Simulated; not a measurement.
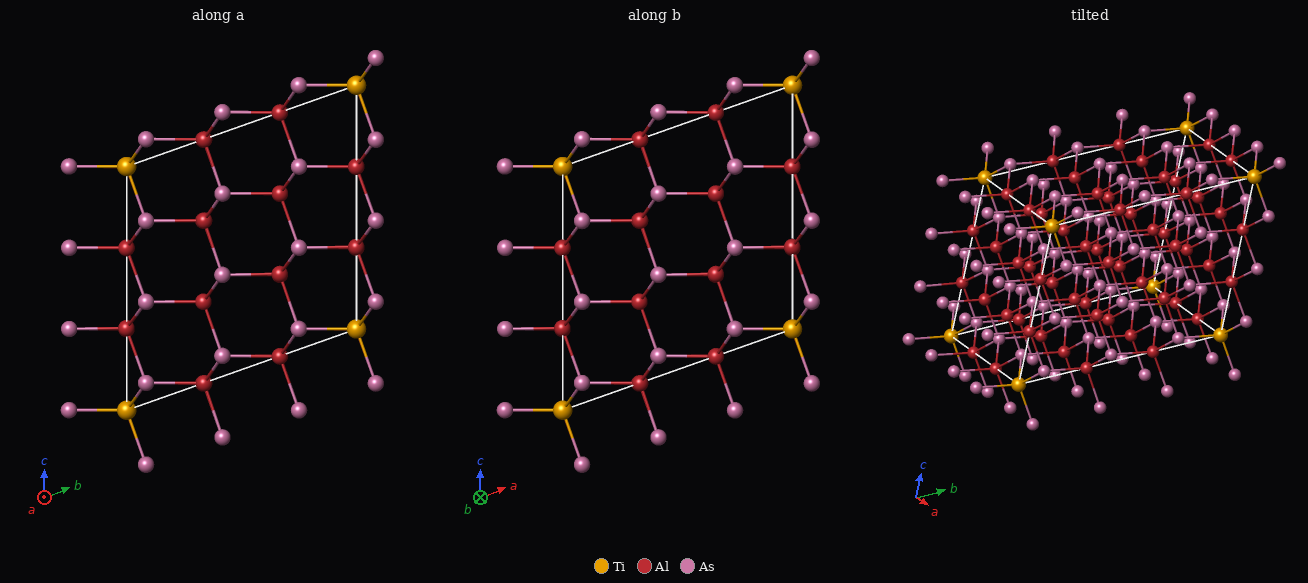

Drawn in the ball-and-stick manner and seen along the a axis, along the b axis and slightly off an axis. The simulation cell is drawn as a box. Some atoms of the next cells are drawn as well.

Treated as bonds: Al–As up to 3.08 Å, As–Ti up to 3.11 Å (cut-off distances).

The composition is TiAl$_{26}$As$_{27}$.

Q: To which atoms is each Al bonded?

A: Each Al has four As in a tetrahedral arrangement.

Q: Describe the environment of the Ti atoms.

A: Each Ti has four As in a tetrahedral arrangement.

Q: What is the topology of the bonding, in broad terms?

A: The bonds build a three-dimensional framework.

Starting structure: a structure as deposited in the Crystallography Open Database, repeated into a supercell with a point defect put in. The atoms were relaxed in a fixed cell with DFT, PBE, plane-wave PAW, scalar-relativistic.

Run time: a run of the calculation behind this (54 atoms in its input) needed 63 s of wall time on 4 threads of Arm Neoverse V2, with a peak memory of 5.5 GiB. The host was shared, and the program was a development build.
